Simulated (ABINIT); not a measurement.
**TiMo: geometry relaxation (part 4 of 4)**

The same run, continued: TiMo (Cmmm, 2 atoms in the cell); Kohn-Sham DFT of a periodic cell, LDA, JTH PAW LDA v2.0, no spin polarisation (ABINIT 10.8.3); cutoff 408.17 eV, 10×10×6 k-mesh, fermi-dirac of 0.05 eV. The structure derives from a Materials Project entry.

Geometry of the input (Å; fractional positions):
```
1.5936  -2.3604  0.0000
1.5936  2.3604  0.0000
0.0000  0.0000  4.2507
Mo 0.0000  0.0000  0.0000
Ti 0.5000  0.5000  0.5000
```

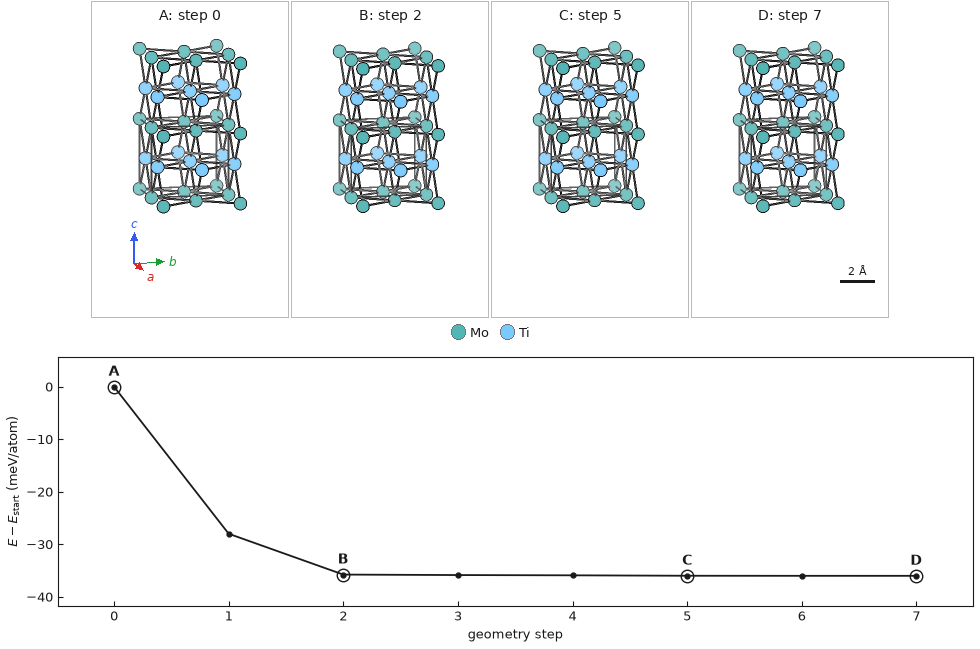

*Frames of the relaxation (ball-and-stick view of the cell 2 times as large as that of the calculation, set on its symmetry axes, repeated 2 × 1 × 2, seen slightly off an axis) above the curves, on which the letters mark them (steps are counted from 0).*

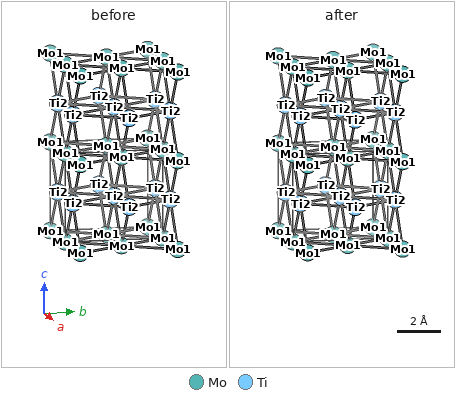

*Before (left) and after (right) the relaxation, at one scale (ball-and-stick view of the cell 2 times as large as that of the calculation, set on its symmetry axes, repeated 2 × 1 × 2, seen slightly off an axis).*

The energy falls by 36.0 meV per atom in 7 geometry steps. All forces vanish by symmetry, so only the cell relaxes. No atom moves by more than 0.005 Å relative to the cell. The volume changes by −6.1 %, with a 3.187 → 3.119 Å (−2.1 %), b 4.721 → 4.598 Å (−2.6 %), c 4.251 → 4.188 Å (−1.5 %). Among the contacts that change: Ti2–Ti2 2.848 → 2.778 Å, Mo1–Mo1 2.848 → 2.778 Å, Mo1–Ti2 2.656 → 2.611 Å. The space group stays Cmmm (No. 65). (Atoms are counted from 1 in the order of the input.)

Timing: the LDA cell relaxation behind this (2 atoms in its input) took 12 min (wall time) on one thread of Intel Xeon at 2.5 GHz (Skylake/Cascade Lake). Launch command: `abinit run.abi > log 2>&1`. The host was shared with other jobs.
